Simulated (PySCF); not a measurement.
**Energy of Al along an even scaling of the cell**

System: Al (Im-3m, 1 atom in the cell).
Method: Kohn-Sham DFT of a periodic cell in Gaussian orbitals, LDA, DZVP-MOLOPT-SR/GTH-PBE, no spin polarisation (PySCF 2.14.0).

The 7 runs differ only in the geometry, by an even scaling of the cell at fixed fractional positions. The structure derives from a Materials Project entry.

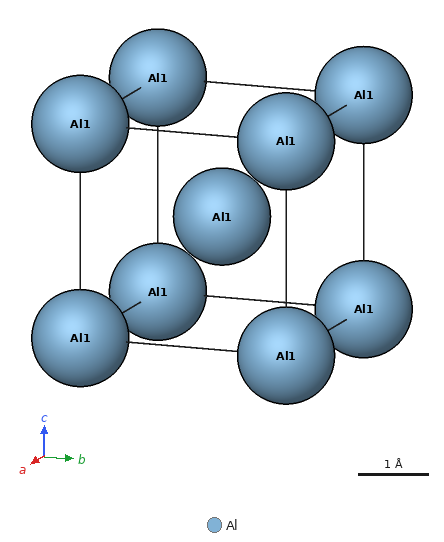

Figure 1. The structure of run 4 (spheres-only view of the cell 2 times as large as that of the calculation, set on its symmetry axes, seen slightly off an axis; atoms are numbered from 1 in the order of the input). An atom can appear more than once, as a periodic image.

### The input of run 4
```python
import json
import numpy as np
from pyscf.pbc import gto, scf, dft, df
from pyscf.pbc.tools import pyscf_ase
import spglib
from ase import Atoms
from ase.io import read

conv = read('Al.cif')
a, x, z = spglib.find_primitive((conv.cell[:], conv.get_scaled_positions(), conv.numbers), symprec=1e-4)
atoms = Atoms(z, cell=a, scaled_positions=x, pbc=True)
cell = pyscf_ase.cell_from_ase(atoms)
cell.basis = 'DZVP-MOLOPT-SR-GTH-q3'
cell.pseudo = 'GTH-PBE-q3'
cell.ke_cutoff = 50  # hartree
cell.exp_to_discard = 0.02
cell.precision = 1e-08
cell.max_memory = 5040  # MB
cell.verbose = 4
cell.build()

res = {}
kpts = cell.make_kpts([8, 8, 8])
mf = dft.KRKS(cell, kpts, xc='LDA_X,LDA_C_PW')
mf = mf.multigrid_numint()
mf = mf.smearing(sigma=0.00183747, method='fermi')  # hartree
mf.conv_tol = 1e-07
mf.max_cycle = 60

atoms.calc = pyscf_ase.PySCF(method=mf)
print('ASE energy = %.8f eV' % atoms.get_potential_energy())
mf = atoms.calc.method_scan
res.update(converged=bool(mf.converged), e_tot=mf.e_tot, nelec=cell.nelectron, nao=cell.nao, mesh=list(map(int, cell.mesh)), a=cell.lattice_vectors().tolist(), coords=cell.atom_coords().tolist(),
           mo_energy=[np.real(x).tolist() for x in mf.mo_energy], mo_occ=[np.real(x).tolist() for x in mf.mo_occ])
res.update(e_free=mf.e_free, e_zero=mf.e_zero)
res.update(kpts=cell.get_scaled_kpts(kpts).tolist())
res['parts'] = {k: float(np.real(v)) for k, v in mf.scf_summary.items() if np.isscalar(v)}
json.dump(res, open('results.json', 'w'))
if not mf.converged:
    raise SystemExit('SCF not converged')

print('levels (eV)')
for i, kp in enumerate(res['kpts'][:40]):
    print('k %7.4f %7.4f %7.4f  ' % tuple(kp), ' '.join('%.3f' % (x * 27.211386) for x in res['mo_energy'][i][:7]))

# Mulliken populations
dm, s = np.asarray(mf.make_rdm1()), np.asarray(mf.get_ovlp())
sites = cell.aoslice_by_atom()[:, 2:]
tot = np.einsum('kij,kji->i', dm, s).real / len(kpts)
res['mulliken'] = [cell.atom_charge(i) - tot[a0:a1].sum() for i, (a0, a1) in enumerate(sites)]
print('Mulliken charges', np.round(res['mulliken'], 5))
res['done'] = True
json.dump(res, open('results.json', 'w'))
```

### File Al.cif of run 4
```
data_Al
_cell_length_a 3.18243738
_cell_length_b 3.18243738
_cell_length_c 3.18243738
_cell_angle_alpha 90.00000000
_cell_angle_beta 90.00000000
_cell_angle_gamma 90.00000000
_space_group_name_H-M_alt 'Im-3m'
_space_group_name_Hall '-I 4 2 3'
_space_group_IT_number 229
loop_
_space_group_symop_operation_xyz
'x,y,z'
'-x,-y,-z'
'-y,x,z'
'y,-x,-z'
'-x,-y,z'
'x,y,-z'
'y,-x,z'
'-y,x,-z'
'x,-y,-z'
'-x,y,z'
'-y,-x,-z'
'y,x,z'
'-x,y,-z'
'x,-y,z'
'y,x,-z'
'-y,-x,z'
'z,x,y'
'-z,-x,-y'
'z,-y,x'
'-z,y,-x'
'z,-x,-y'
'-z,x,y'
'z,y,-x'
'-z,-y,x'
'-z,x,-y'
'z,-x,y'
'-z,-y,-x'
'z,y,x'
'-z,-x,y'
'z,x,-y'
'-z,y,x'
'z,-y,-x'
'y,z,x'
'-y,-z,-x'
'x,z,-y'
'-x,-z,y'
'-y,z,-x'
'y,-z,x'
'-x,z,y'
'x,-z,-y'
'-y,-z,x'
'y,z,-x'
'-x,-z,-y'
'x,z,y'
'y,-z,-x'
'-y,z,x'
'x,-z,y'
'-x,z,-y'
'x+1/2,y+1/2,z+1/2'
'-x+1/2,-y+1/2,-z+1/2'
'-y+1/2,x+1/2,z+1/2'
'y+1/2,-x+1/2,-z+1/2'
'-x+1/2,-y+1/2,z+1/2'
'x+1/2,y+1/2,-z+1/2'
'y+1/2,-x+1/2,z+1/2'
'-y+1/2,x+1/2,-z+1/2'
'x+1/2,-y+1/2,-z+1/2'
'-x+1/2,y+1/2,z+1/2'
'-y+1/2,-x+1/2,-z+1/2'
'y+1/2,x+1/2,z+1/2'
'-x+1/2,y+1/2,-z+1/2'
'x+1/2,-y+1/2,z+1/2'
'y+1/2,x+1/2,-z+1/2'
'-y+1/2,-x+1/2,z+1/2'
'z+1/2,x+1/2,y+1/2'
'-z+1/2,-x+1/2,-y+1/2'
'z+1/2,-y+1/2,x+1/2'
'-z+1/2,y+1/2,-x+1/2'
'z+1/2,-x+1/2,-y+1/2'
'-z+1/2,x+1/2,y+1/2'
'z+1/2,y+1/2,-x+1/2'
'-z+1/2,-y+1/2,x+1/2'
'-z+1/2,x+1/2,-y+1/2'
'z+1/2,-x+1/2,y+1/2'
'-z+1/2,-y+1/2,-x+1/2'
'z+1/2,y+1/2,x+1/2'
'-z+1/2,-x+1/2,y+1/2'
'z+1/2,x+1/2,-y+1/2'
'-z+1/2,y+1/2,x+1/2'
'z+1/2,-y+1/2,-x+1/2'
'y+1/2,z+1/2,x+1/2'
'-y+1/2,-z+1/2,-x+1/2'
'x+1/2,z+1/2,-y+1/2'
'-x+1/2,-z+1/2,y+1/2'
'-y+1/2,z+1/2,-x+1/2'
'y+1/2,-z+1/2,x+1/2'
'-x+1/2,z+1/2,y+1/2'
'x+1/2,-z+1/2,-y+1/2'
'-y+1/2,-z+1/2,x+1/2'
'y+1/2,z+1/2,-x+1/2'
'-x+1/2,-z+1/2,-y+1/2'
'x+1/2,z+1/2,y+1/2'
'y+1/2,-z+1/2,-x+1/2'
'-y+1/2,z+1/2,x+1/2'
'x+1/2,-z+1/2,y+1/2'
'-x+1/2,z+1/2,-y+1/2'
loop_
_atom_site_label
_atom_site_type_symbol
_atom_site_symmetry_multiplicity
_atom_site_Wyckoff_symbol
_atom_site_fract_x
_atom_site_fract_y
_atom_site_fract_z
_atom_site_occupancy
Al1 Al 2 a 0.0000000000 0.0000000000 0.0000000000 1
```

Command:
```bash
OMP_NUM_THREADS=4 python -u run.py > log
```

Lattice vectors (Å) and fractional positions of run 4:
```
  -1.591219    1.591219    1.591219
   1.591219   -1.591219    1.591219
   1.591219    1.591219   -1.591219
Al  0.000000  0.000000  0.000000
```

Run 2 has the same physical settings and fractional positions; its lattice vectors (Å) are:
```
  -1.569713    1.569713    1.569713
   1.569713   -1.569713    1.569713
   1.569713    1.569713   -1.569713
```

### Results, with one run withheld

| run | volume per atom (Å³) | free energy per atom, from the lowest run given (meV) |
| --- | --- | --- |
| 1 | 15.149 | 49.45 |
| 2 | 15.471 | ? |
| 3 | 15.793 | 19.90 |
| 4 | 16.116 | 10.45 |
| 5 | 16.438 | 4.14 |
| 6 | 16.760 | 0.74 |
| 7 | 17.083 | 0.00 |

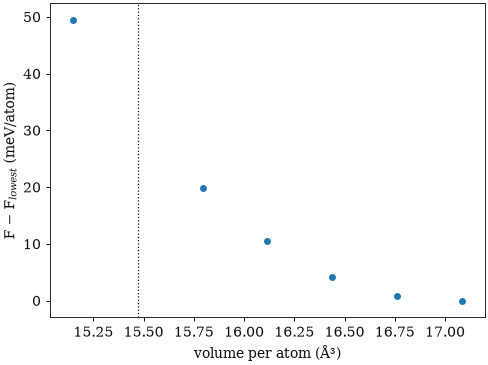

Figure 2. Free energy per atom of the runs given; the dotted line marks run 2.

What should run 2 give?

A cubic polynomial in V^(−2/3) (the Birch–Murnaghan form), fitted to the 6 runs given, misses them by at most 0.02 meV per atom. With x = V^(−2/3) − 0.15618 Å⁻², it reads F = 8.4627 + 3378.1 x + 3.323e+05 x² − 5.1903e+05 x³ (meV per atom). At run 2 it gives 32.80 meV per atom, and the run itself gives 32.79. The fit has its minimum at 17.016 Å³ per atom, where V d²F/dV² gives 65 GPa: the bulk modulus at this level, since symmetry fixes the shape and the positions.

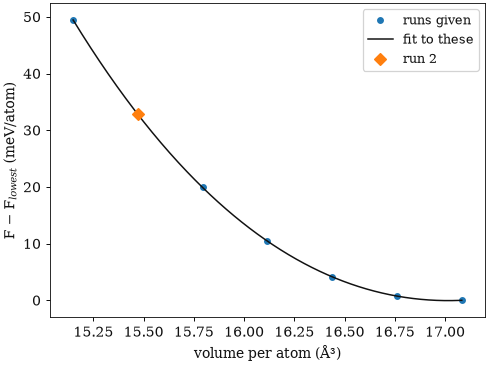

Figure 3. The fit and the withheld run.

### Output, shortened to warnings, some set-up lines, iterations and results (run 2)
```
[...]
cycle= 1 E= -2.0631798230683  delta_E= 0.0339  |g|= 0.178  |ddm|= 43.9
cycle= 2 E= -2.0632112604489  delta_E= -3.14e-05  |g|= 0.00448  |ddm|= 2.79
cycle= 3 E= -2.06321112546813  delta_E= 1.35e-07  |g|= 8.13e-05  |ddm|= 0.0779
cycle= 4 E= -2.06321112668642  delta_E= -1.22e-09  |g|= 9.44e-08  |ddm|= 0.000782
    sigma = 0.00183747  Optimized mu = 0.325297007073  entropy = 0.188565402761
nelec by numeric integration = 3.000000000000022
    Total E(T) = -2.06321112668646  Free energy = -2.06355760995707  E0 = -2.06338436832177
Extra cycle  E= -2.06321112668646  delta_E= -4.22e-14  |g|= 1.24e-09  |ddm|= 9.82e-07
converged SCF energy = -2.06321112668646
ASE energy = -56.14283441 eV
levels (eV)
k  0.0000  0.0000  0.0000   -2.894 22.488 22.488 22.488 24.509 24.509 24.509
k  0.0000 -0.0000  0.1250   -2.434 18.917 20.679 21.496 23.464 25.576 26.190
k  0.0000 -0.0000  0.2500   -1.053 13.268 18.925 19.520 21.542 23.551 28.375
k -0.0000  0.0000  0.3750   1.233 8.435 17.878 17.973 20.145 22.289 29.988
k  0.0000 -0.0000  0.5000   4.094 4.735 17.424 17.531 19.673 21.819 30.945
k  0.0000 -0.0000  0.6250   1.233 8.435 17.878 17.973 20.145 22.289 29.988
k -0.0000  0.0000  0.7500   -1.053 13.268 18.925 19.520 21.542 23.551 28.375
k -0.0000  0.0000  0.8750   -2.434 18.917 20.679 21.496 23.464 25.576 26.190
k  0.0000  0.1250 -0.0000   -2.434 18.917 20.679 21.496 23.464 25.576 26.190
k  0.0000  0.1250  0.1250   -1.516 16.122 16.511 19.711 23.973 24.458 27.493
k  0.0000  0.1250  0.2500   0.320 11.044 14.549 18.089 22.793 24.718 28.207
k -0.0000  0.1250  0.3750   3.031 6.672 13.646 17.232 21.894 24.790 29.409
k  0.0000  0.1250  0.5000   3.031 6.672 13.646 17.232 21.894 24.790 29.409
k  0.0000  0.1250  0.6250   0.320 11.044 14.549 18.089 22.793 24.718 28.207
k -0.0000  0.1250  0.7500   -1.516 16.122 16.511 19.711 23.973 24.458 27.493
k -0.0000  0.1250  0.8750   -2.434 18.917 20.679 21.496 23.464 25.576 26.190
k  0.0000  0.2500 -0.0000   -1.053 13.268 18.925 19.520 21.542 23.551 28.375
k  0.0000  0.2500  0.1250   0.320 11.044 14.549 18.089 22.793 24.718 28.207
k  0.0000  0.2500  0.2500   2.588 9.335 10.214 16.856 24.646 24.771 29.410
k -0.0000  0.2500  0.3750   5.396 6.060 9.425 16.425 24.419 26.665 27.765
k  0.0000  0.2500  0.5000   2.588 9.335 10.214 16.856 24.646 24.771 29.410
k  0.0000  0.2500  0.6250   0.320 11.044 14.549 18.089 22.793 24.718 28.207
k -0.0000  0.2500  0.7500   -1.053 13.268 18.925 19.520 21.542 23.551 28.375
k  0.0000  0.2500  0.8750   -1.516 16.122 16.511 19.711 23.973 24.458 27.493
k -0.0000  0.3750  0.0000   1.233 8.435 17.878 17.973 20.145 22.289 29.988
k -0.0000  0.3750  0.1250   3.031 6.672 13.646 17.232 21.894 24.790 29.409
k  0.0000  0.3750  0.2500   5.396 6.060 9.425 16.425 24.419 26.665 27.765
k -0.0000  0.3750  0.3750   5.396 6.060 9.425 16.425 24.419 26.665 27.765
k -0.0000  0.3750  0.5000   3.031 6.672 13.646 17.232 21.894 24.790 29.409
k -0.0000  0.3750  0.6250   1.233 8.435 17.878 17.973 20.145 22.289 29.988
[...]
```

Run times: 7 timed runs behind this needed 29 to 32 s of wall time each (median 31 s), on 4 threads of Arm Neoverse V2. The hosts were shared, so the times are rough.
